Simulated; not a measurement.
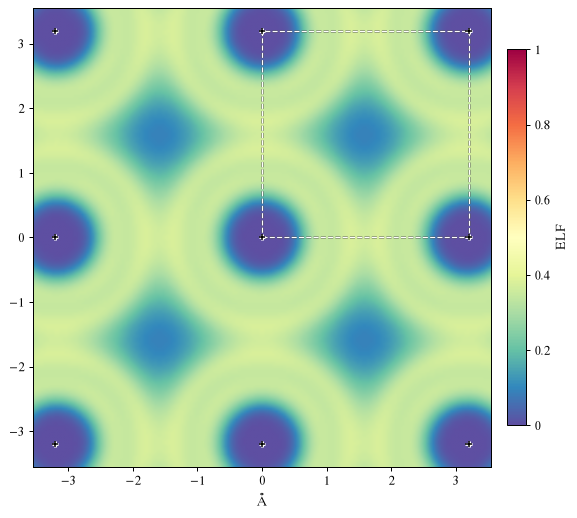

The electron localisation function on a plane through atoms (crosses mark nuclei in the plane).

All numbers below come from DFT LDA, scalar-relativistic, plane waves, PAW.

Candidates:
A. Sn, a = 3.20 Å, b = 3.20 Å, c = 5.05 Å, α = 90.00°, β = 90.00°, γ = 90.00°. Space group I4/mmm.
B. AlCu3, a = 5.08 Å, b = 5.08 Å, c = 4.13 Å, α = 90.00°, β = 90.00°, γ = 120.00°. Space group P6₃/mmc; a cell that goes back to a database of computed crystals (as listed there, or changed since), not necessarily the ambient phase; computed without spin polarisation.

Q: Which system is this?

A: Candidate A: Sn on the (001) plane of the conventional cell, which holds Sn. Sn–Sn (3.20 Å): the ELF is about 0.35 at the midpoint.

Of two timed runs behind this (LDA cell relaxation), the shorter needed 81 s of wall time and the longer 1.9 min, on 1 to 2 threads of Arm Neoverse V1 or Intel Xeon Platinum 8259CL (Skylake/Cascade Lake). Shared hosts; development build.
